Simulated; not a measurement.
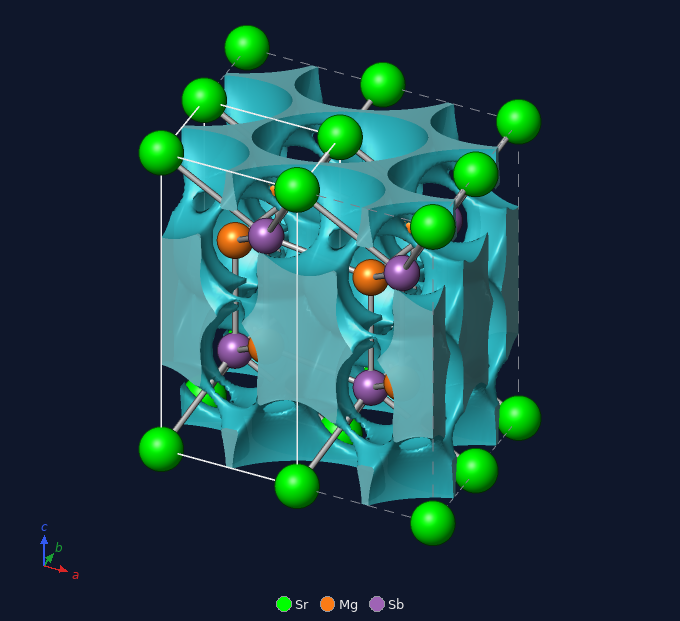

The teal surface encloses the points that the centre of a probe sphere of radius 0.30 Å can occupy in SrMg2Sb2 (P-3m1), computed on a grid of about 0.13 Å (2×2×1 cells shown, view from a free direction; pale faces close the region where the box cuts it).

The atoms' radii are covalent radii (Cordero): Sr 1.95 Å, Mg 1.41 Å, Sb 1.39 Å.

Source of the atomic positions: the geometry relaxed with the program, DFT PBE, scalar-relativistic, plane waves, PAW.

Space group P-3m1 (No. 164). a = 4.749 Å, b = 4.749 Å, c = 7.879 Å, α = 90.00°, β = 90.00°, γ = 120.00°
| atom | site | symmetry | x | y | z |
| --- | --- | --- | --- | --- | --- |
| Sr | 1a | -3m. | 0.0000 | 0.0000 | 0.0000 |
| Mg | 2d | 3m. | 0.6667 | 0.3333 | 0.3723 |
| Sb | 2d | 3m. | 0.3333 | 0.6667 | 0.2565 |

Question: Do these regions connect?

Answer: Where they connect, they form a three-dimensional network.

Question: What share of the cell can the probe's centre reach?

Answer: About 22 % of the volume (34 Å³ of 153.9 Å³).

Question: Give the largest included and the largest free sphere.

Answer: The largest sphere that fits anywhere has a diameter of 3.02 Å; the largest that can travel through the crystal, about 0.9 Å.

Question: How does the connectivity change as the probe shrinks?

Answer: Below a radius of about 0.44 Å the space forms a two-dimensional network in layers parallel to (001). Below a radius of about 0.42 Å the space forms a three-dimensional network. These are grid estimates, good to about 0.05 Å.

Time and hardware: the PBE cell relaxation behind this (5 atoms in its input) needed 52 s of wall time on one thread of Arm Neoverse V2, with a peak memory of 0.5 GiB. Launch command: `dft run input.yaml --threads 1 --pin off --max-ram 2048MiB --backend cpu --events-out ev --progress --plain --runs-dir out`. The host was shared, so the time is rough. The program was a development build.
